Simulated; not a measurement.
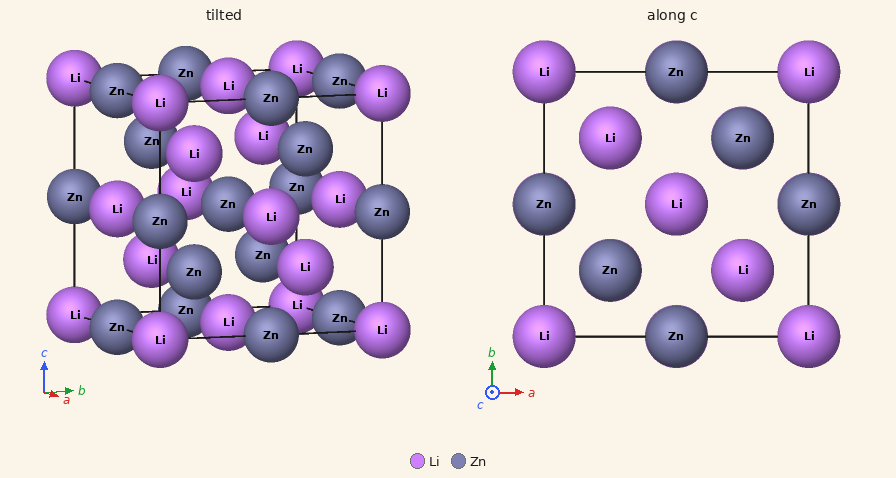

The figure gives a spheres-only picture of the atoms, viewed slightly off an axis and along the c axis. The parallelepiped is the conventional unit cell.

LiZn, space group Fd-3m (No. 227), a = 6.161 Å, b = 6.161 Å, c = 6.161 Å, α = 90.00°, β = 90.00°, γ = 90.00°. The model was built from a structure as deposited in the Crystallography Open Database. Earlier steps of the study may have refined or changed the cell and positions. A calculation with the program used it as input.

This one geometry was computed with an electronic-structure code (DFT, plane waves, PAW) at three levels of theory: LDA, PBE and r2SCAN.

### Which level gives the highest pressure at this volume, and what does that say about its equilibrium volume?

Highest: PBE (0.0 GPa), which points to the largest equilibrium volume. Lowest, with the smallest volume: LDA (-4.8 GPa). Levels within 0.5 GPa of each other can't be told apart.

### How does the band gap change with the level of theory?

All levels give a metal.

### Collect the results in a table.

| level | cutoff (eV) | k-mesh of the run's cell | gap (eV) | pressure (GPa) |
| --- | --- | --- | --- | --- |
| LDA | 420 | 12×12×12 | metal | -4.8 |
| PBE | 420 | 12×12×12 | metal | 0.0 |
| r2SCAN | 500 | 12×12×12 | metal | -1.4 |

Gaps are taken on the k-mesh, the band path or extra points of each run.

Wall-clock times with 4 atoms in the input: PBE single point, 47 s; LDA single point, 47 s; r2SCAN single point, 63 s. They ran on one thread of Intel Xeon Platinum 8375C (Ice Lake). Launch command: `dft run input.yaml --threads 1 --pin off --max-ram 2560MiB --backend cpu --events-out ev --progress --plain --runs-dir out`. Each time covers all that its run computed. The hosts were shared, so the times are rough. The program was a development build.
